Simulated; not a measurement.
Here is a crystal structure:

```
Co
1.0
     2.48736    0.00000    0.00000
    -1.24368    2.15412    0.00000
     0.00000    0.00000    4.06329
Co
2
Direct
  0.66667 0.33333 0.25986
  0.33333 0.66667 0.74014
```

Summarise the structure in words.

Answer. The element is cobalt. It takes space group P-3m1 (No. 164) on a primitive hexagonal lattice. The cell holds two atoms. The coordination shell of Co holds twelve Co in an anticuboctahedral arrangement at 2.42 to 2.55 Å. The bonds build a three-dimensional framework.

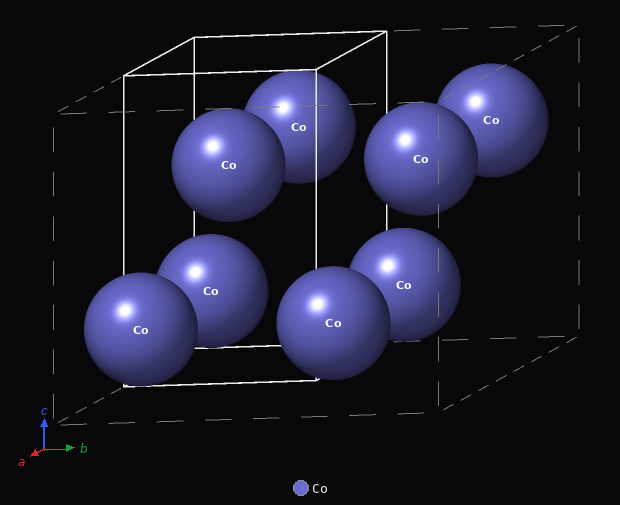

A spheres-only rendering, viewed slightly off an axis. The solid frame is a single conventional unit cell within a 2×2×1 block.

The structure was taken from a structure listed in the Materials Project. Earlier steps of the study may have refined or changed the cell and positions. It went into a calculation with the program.

The run behind this (2 atoms in its input) took 6.6 min (wall time) on 2 threads of Arm Neoverse V1, with a peak memory of 1.1 GiB. The host was shared with other jobs. The program was a development build.
